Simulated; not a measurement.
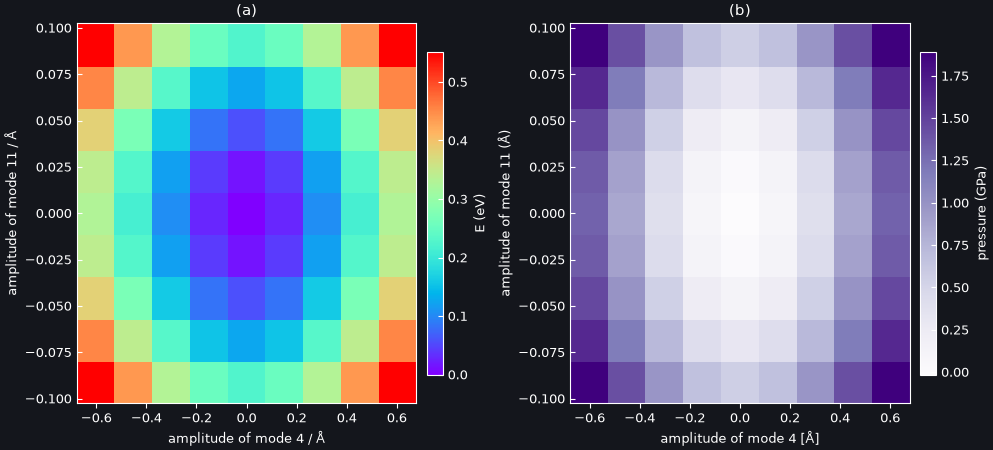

Te₂Mo (P6_3/mmc, No. 194; 6 atoms in the cell). The energy is mapped over two normal modes frozen in (zone-centre modes of the 6-atom cell of this scan). The first coordinate is: amplitude of mode 4 (31 cm⁻¹), largest displacement; the second: amplitude of mode 11 (170 cm⁻¹), largest displacement. Nothing is relaxed (the cell and all other modes fixed). Grid: 9 × 9 points; 25 points were computed and 56 follow by symmetry. Points are written as (first, second). Energies: eV per cell, counted from the lowest grid point. These are results of DFT PBE+D3(BJ), scalar-relativistic, plane waves, PAW, not measurements. Settings: cutoff 420 eV, k-mesh 9×9×2 in the order of the run's cell vectors, gaussian smearing 0.05 eV, no spin polarisation.

Panel (a) is the energy; panel (b) is the computed pressure, in GPa.

Drawn: one coloured cell a grid point.

How does the pressure vary over the map, and what is it at the lowest grid point?

Answer. It runs from −0.01 GPa at (0.000 Å, 0.000 Å) to 1.89 GPa at (−0.603 Å, −0.091 Å). At the lowest grid point, (0.000 Å, 0.000 Å), it is −0.01 GPa.

```csv
"second ↓, first →",−0.603,−0.452,−0.301,−0.151,0.000,0.151,0.301,0.452,0.603
0.091,1.89,1.43,0.98,0.67,0.56,0.67,0.98,1.43,1.89
0.068,1.64,1.18,0.73,0.42,0.31,0.42,0.73,1.18,1.64
0.045,1.47,1.00,0.55,0.24,0.13,0.24,0.55,1.00,1.47
0.023,1.36,0.89,0.44,0.13,0.02,0.13,0.44,0.89,1.36
0.000,1.32,0.85,0.41,0.10,−0.01,0.10,0.41,0.85,1.32
−0.023,1.36,0.89,0.44,0.13,0.02,0.13,0.44,0.89,1.36
−0.045,1.47,1.00,0.55,0.24,0.13,0.24,0.55,1.00,1.47
−0.068,1.64,1.18,0.73,0.42,0.31,0.42,0.73,1.18,1.64
−0.091,1.89,1.43,0.98,0.67,0.56,0.67,0.98,1.43,1.89
```

PAW datasets: the set soft_1.

The run behind this (6 atoms in its input) took 8.9 min of wall time on 2 threads of Arm Neoverse V2. Command: `dft run input.yaml --threads 2 --pin off --max-ram 4096MiB --backend cpu --events-out ev --progress --plain --runs-dir out`. The host was shared, so the time is rough. The program was a development build.
